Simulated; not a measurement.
Single-point calculation, with input and output: Ta (part 2 of 2)

Ta (slab, 16 atoms in the cell); DFT, PBE, dispersion d3bj, plane waves, PAW, spin-polarised; cutoff 420 eV, 5×5×1 k-mesh, Gaussian smearing of 0.1 eV, collinear spins. The structure derives from an entry of the Crystallography Open Database. Some settings of this run were made unusual or wrong on purpose.

Geometry of the input (Å; fractional positions):
```
5.9137  0.0000  0.0000
0.0000  5.9137  0.0000
0.0000  0.0000  23.2724
Ta 0.2500  0.2500  0.3652
Ta 0.2500  0.7500  0.3652
Ta 0.7500  0.2500  0.3652
Ta 0.7500  0.7500  0.3652
Ta 0.5000  0.5000  0.4551
Ta 0.5000  0.0000  0.4551
Ta 0.0000  0.5000  0.4551
Ta 0.0000  0.0000  0.4551
Ta 0.7500  0.7500  0.5504
Ta 0.7500  0.2500  0.5504
Ta 0.2500  0.7500  0.5504
Ta 0.2500  0.2500  0.5504
Ta 0.0000  0.0000  0.6377
Ta 0.0000  0.5000  0.6377
Ta 0.5000  0.0000  0.6377
Ta 0.5000  0.5000  0.6377
```

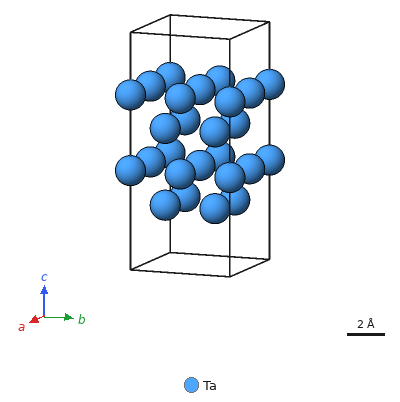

Figure 1. The structure (spheres-only view of the cell of the calculation, with the vacuum cut short, seen slightly off an axis). An atom can appear more than once, as a periodic image.

### Output, continued
```
--- Per-component energies (eV) ---
  E_band       = -4814.278839
  E_kinetic    = 5808.904955
  E_local      = -187498.739060  (includes V_loc(G=0)·N_el)
  E_nonlocal   = 228.326247
  E_hartree    = 90838.112526
  E_xc         = -3471.728395
  E_vxc        = -3232.935594  (∫ρ·V_xc dr)
  E_paw        = -134338.363276  (= ΣΔE_a)
  E_vpaw       = -1796.052463  (= ΣTr[D̂ρ^β])
  E_aug_tail   = 0.002451  (compensation charges beyond the density's cutoff)
  E_efield     = 0.000022  (sawtooth field / dipole correction)
  E_vefield    = -0.009638  (∫n·V_field dr)
  E_ewald      = 69531.399770
  E_disp       = -7.054919  (pairwise vdW)
  E_smearing   = -0.070871  (= −TS)
  E_closure    = 0.000000  (closes the sum)
  Σ components = -158909.210551   (vs F -158909.210551, Δ=0.00e0)
--- Forces (eV/Å), atoms counted from 1 ---
  atom   1  Ta     0.00000000     0.00000000     0.43093057
  atom   2  Ta     0.00000000    -0.00000000     0.43093057
  atom   3  Ta     0.00000000     0.00000000     0.43093057
  atom   4  Ta     0.00000000    -0.00000000     0.43093057
  atom   5  Ta     0.00000000     0.00000000    -0.43303559
  atom   6  Ta     0.00000000     0.00000000    -0.43303559
  atom   7  Ta     0.00000000     0.00000000    -0.43303559
  atom   8  Ta     0.00000000     0.00000000    -0.43303559
  atom   9  Ta     0.00000000     0.00000000     0.00162838
  atom  10  Ta     0.00000000     0.00000000     0.00162838
  atom  11  Ta     0.00000000     0.00000000     0.00162838
  atom  12  Ta    -0.00000000     0.00000000     0.00162838
  atom  13  Ta     0.00000000    -0.00000000     0.00047673
  atom  14  Ta     0.00000000     0.00000000     0.00047673
  atom  15  Ta     0.00000000     0.00000000     0.00047673
  atom  16  Ta     0.00000000    -0.00000000     0.00047673
  max |Σ_I F_I| component: 3.44e-7 eV/Å
--- Band table (eV; the first three rows and the last of 12) ---
  k-point 0 ↑: bands = ["-64.0210", "-63.9950", "-63.9841", "-63.9841", "-63.9592", "-63.9592", "-63.9518", "-63.9271", "-63.6695", "-63.6244", "-63.6230", "-63.6230", "-63.6117", "-63.6117", "-63.5904", "-63.5789", "-30.8782", "-30.8782", "-30.8326", "-30.8326", "-30.8028", "-30.8028", "-30.7778", "-30.7553", "-30.7553", "-30.7365", "-30.7365", "-30.7145", "-30.7145", "-30.6849", "-30.4797", "-30.4468", "-30.3981", "-30.3981", "-30.3037", "-30.3037", "-30.2950", "-30.2950", "-30.2357", "-30.2357", "-30.2160", "-30.2122", "-30.2122", "-30.1893", "-30.1893", "-30.1459", "-30.1459", "-30.1088", "-30.1088", "-30.0700", "-30.0686", "-29.9859", "-29.9859", "-29.9752", "-29.9752", "-29.8958", "-29.8958", "-29.8818", "-29.8162", "-29.8162", "-29.8160", "-29.8160", "-29.7719", "-29.7719", "-3.6687", "-2.3266", "-0.7503", "-0.4181", "-0.3768", "-0.3768", "-0.3468", "-0.3468", "-0.0679", "-0.0491", "0.5100", "0.5100", "0.5746", "0.5746", "0.7565", "0.8420", "0.8877", "0.9404", "0.9404", "1.3423", "2.0392", "2.0392", "2.7136", "2.9116", "2.9116", "2.9442", "2.9442", "3.2518", "3.2518", "3.2816", "3.2816", "3.3453", "3.6903", "3.7696", "3.7696", "3.7730", "3.7730", "3.8206", "4.1891", "4.1891", "4.3770", "4.3770", "4.4096", "4.4096", "4.5431", "4.5431", "4.5497", "4.5497", "4.7527", "4.7527", "5.2797", "5.2797", "5.3080", "5.3080", "5.4421", "5.5015", "5.6311", "5.6311", "6.2244", "6.2317", "6.7508", "6.7782", "6.7782", "6.7791", "6.7791"]
  k-point 1 ↑: bands = ["-64.0175", "-63.9916", "-63.9877", "-63.9810", "-63.9626", "-63.9561", "-63.9549", "-63.9301", "-63.6657", "-63.6290", "-63.6226", "-63.6199", "-63.6113", "-63.6086", "-63.5935", "-63.5821", "-30.8650", "-30.8298", "-30.8176", "-30.7968", "-30.7877", "-30.7652", "-30.7625", "-30.7439", "-30.7316", "-30.7308", "-30.7017", "-30.7001", "-30.6819", "-30.6807", "-30.5077", "-30.4770", "-30.3669", "-30.3667", "-30.3325", "-30.3206", "-30.3129", "-30.3103", "-30.2745", "-30.2619", "-30.2274", "-30.1914", "-30.1900", "-30.1899", "-30.1819", "-30.1613", "-30.1581", "-30.1548", "-30.1168", "-30.0580", "-30.0554", "-29.9965", "-29.9894", "-29.9798", "-29.9675", "-29.9421", "-29.8913", "-29.8673", "-29.8664", "-29.8593", "-29.8384", "-29.8223", "-29.7968", "-29.7726", "-3.4111", "-2.0948", "-0.7577", "-0.5320", "-0.4529", "-0.1881", "-0.1283", "-0.0991", "0.0869", "0.1046", "0.2254", "0.7322", "0.7962", "0.8780", "0.9362", "0.9390", "0.9643", "1.1430", "1.1470", "1.4980", "2.0158", "2.0409", "2.5330", "2.5783", "2.6128", "2.8088", "2.9620", "3.1395", "3.1837", "3.2061", "3.2623", "3.2778", "3.5362", "3.5467", "3.7457", "3.8216", "3.8771", "3.9904", "3.9977", "4.0081", "4.0892", "4.1068", "4.1149", "4.2439", "4.6376", "4.6555", "4.7001", "4.8223", "4.8227", "4.8605", "5.1255", "5.2241", "5.4034", "5.4785", "5.5296", "5.5622", "5.5678", "5.6569", "5.9690", "5.9849", "6.4131", "6.4301", "6.4796", "6.5330", "6.5982"]
  k-point 2 ↑: bands = ["-64.0083", "-63.9969", "-63.9826", "-63.9730", "-63.9716", "-63.9630", "-63.9481", "-63.9382", "-63.6554", "-63.6417", "-63.6181", "-63.6134", "-63.6117", "-63.6017", "-63.6004", "-63.5903", "-30.8328", "-30.8031", "-30.7812", "-30.7489", "-30.7371", "-30.7304", "-30.7140", "-30.6980", "-30.6960", "-30.6774", "-30.6685", "-30.6473", "-30.6453", "-30.6067", "-30.5071", "-30.4985", "-30.4718", "-30.4294", "-30.3933", "-30.3665", "-30.3131", "-30.3063", "-30.2727", "-30.2563", "-30.2531", "-30.2053", "-30.1989", "-30.1831", "-30.1776", "-30.1623", "-30.1375", "-30.1215", "-30.1171", "-30.0883", "-30.0306", "-30.0257", "-30.0065", "-29.9978", "-29.9910", "-29.9893", "-29.9850", "-29.9259", "-29.8974", "-29.8786", "-29.8654", "-29.8601", "-29.7831", "-29.7756", "-2.7006", "-1.7130", "-1.5058", "-0.8546", "-0.0877", "0.1600", "0.3392", "0.4344", "0.4634", "0.4721", "0.4772", "0.8161", "1.0017", "1.0751", "1.0764", "1.1092", "1.4738", "1.6643", "1.6688", "1.8862", "1.9826", "1.9905", "2.0168", "2.0474", "2.0568", "2.5692", "2.5954", "2.7584", "3.0052", "3.1188", "3.1925", "3.3051", "3.3801", "3.4347", "3.4588", "3.4680", "3.5049", "3.8291", "3.8774", "3.9833", "4.2200", "4.3542", "4.4426", "4.4779", "4.4872", "4.6287", "4.9468", "4.9528", "4.9773", "4.9982", "5.0078", "5.0109", "5.0395", "5.1931", "5.3450", "5.6053", "5.6147", "5.6514", "5.6677", "5.7827", "5.9337", "5.9354", "5.9671", "5.9833", "6.0320"]
  k-point 5 ↓: bands = ["-63.9961", "-63.9852", "-63.9852", "-63.9747", "-63.9707", "-63.9601", "-63.9601", "-63.9497", "-63.6416", "-63.6286", "-63.6286", "-63.6164", "-63.6106", "-63.6047", "-63.6047", "-63.5974", "-30.6932", "-30.6932", "-30.6921", "-30.6810", "-30.6418", "-30.6415", "-30.6415", "-30.6198", "-30.6134", "-30.6134", "-30.6105", "-30.5721", "-30.5721", "-30.5561", "-30.5520", "-30.5133", "-30.4774", "-30.4351", "-30.4157", "-30.4157", "-30.4066", "-30.3828", "-30.3715", "-30.3715", "-30.3162", "-30.2855", "-30.2855", "-30.2311", "-30.2039", "-30.1721", "-30.1721", "-30.1063", "-30.0762", "-30.0642", "-30.0382", "-30.0335", "-30.0335", "-29.9923", "-29.9923", "-29.9918", "-29.9503", "-29.9385", "-29.9385", "-29.9283", "-29.9200", "-29.9119", "-29.9119", "-29.8739", "-1.7883", "-0.9049", "-0.9049", "-0.6205", "-0.2738", "0.0649", "0.0649", "0.7409", "0.8788", "1.1831", "1.2056", "1.2056", "1.3034", "1.6065", "1.6065", "1.6273", "1.8259", "2.0413", "2.0595", "2.0595", "2.1397", "2.2967", "2.4205", "2.4634", "2.5141", "2.5141", "2.5597", "2.5597", "2.6698", "2.6698", "2.7885", "2.8653", "2.8883", "3.0725", "3.1776", "3.1776", "3.3168", "3.3168", "3.4701", "3.5867", "4.2295", "4.2948", "4.3047", "4.3543", "4.3543", "4.4354", "4.4822", "4.4822", "4.5083", "4.5083", "4.8011", "4.8011", "4.9209", "5.0085", "5.0782", "5.4021", "5.4673", "5.5235", "5.5235", "5.7053", "5.7053", "5.7582", "5.7822", "5.8310", "5.9311"]
```

### Outcome

| quantity | value |
| --- | --- |
| outcome | converged |
| electrons treated | 208 |
| free energy | −158909.2106 eV |
| Fermi energy | 4.085 eV |
| gap on the k-point mesh | none (metallic) |
| net moment of the cell | 0.00 μB |
| integrated absolute moment | 0.00 μB |
| largest force (length of the vector) | 0.433 eV/Å |
| wall time | 53 s (CPU time 1.7 min) |
| peak memory | 1.9 GiB |

### Notes

This input holds a deliberate fault: a spin that needn't suit the system (`magnetization`). The run converged; whether the setting changed the result can't be told without a sound run beside it. The program warns: starting moments were lost or changed.
